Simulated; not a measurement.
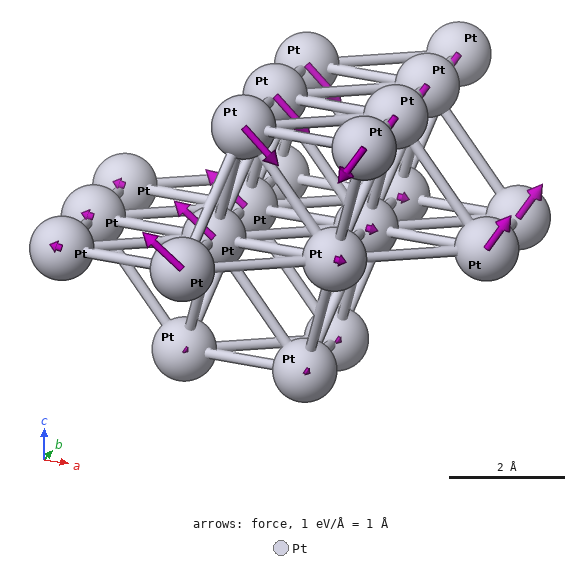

Starting geometry of a slab of composition Pt (cut from the Fm-3m phase) with the computed forces as purple arrows. Style: ball-and-stick. Shown: the atoms within 5.0 Å of the atom that moves most (axes of the 1 × 3 repeat of the cell, outlined in the plane, without the vacuum (origin shifted)), slightly off an axis.

Case: stripe over 2 of 6 cells, two steps. 12 atoms are held fixed.

The calculation used DFT PBE, scalar-relativistic, plane waves, PAW. (plane-wave cutoff 420 eV; k-point mesh 2 × 12 × 1; occupations gaussian; smearing width 0.1 eV; no spin polarisation; dipole correction; atoms relaxed in a fixed cell; force threshold 0.02 eV/Å; at most 45 steps)

What follows when this structure is relaxed?

It isn't relaxed: the largest force vector, on a Pt atom, is 0.97 eV/Å. The final displacements follow the starting forces only in part (cosine between the two patterns 0.79). The atom that moves furthest is a Pt atom (0.32 Å at 30° to the normal (−c side)). The lattice vectors keep their values. Some distances before and after: Pt–Pt 2.807 → 3.112 Å, Pt–Pt 2.807 → 3.036 Å, Pt–Pt 2.807 → 2.642 Å, Pt–Pt 2.807 → 2.695 Å. After 4 geometry steps the energy has fallen by 0.408 eV per cell of the calculation. Largest force component left free by the constraints: 0.68 eV/Å at the start, 0.017 eV/Å at the end. Cost: 8.7 min on 4 threads of Intel(R) Xeon(R) Platinum 8375C CPU @ 2.90GHz (Ice Lake), on a shared host, peak memory 5.2 GiB.
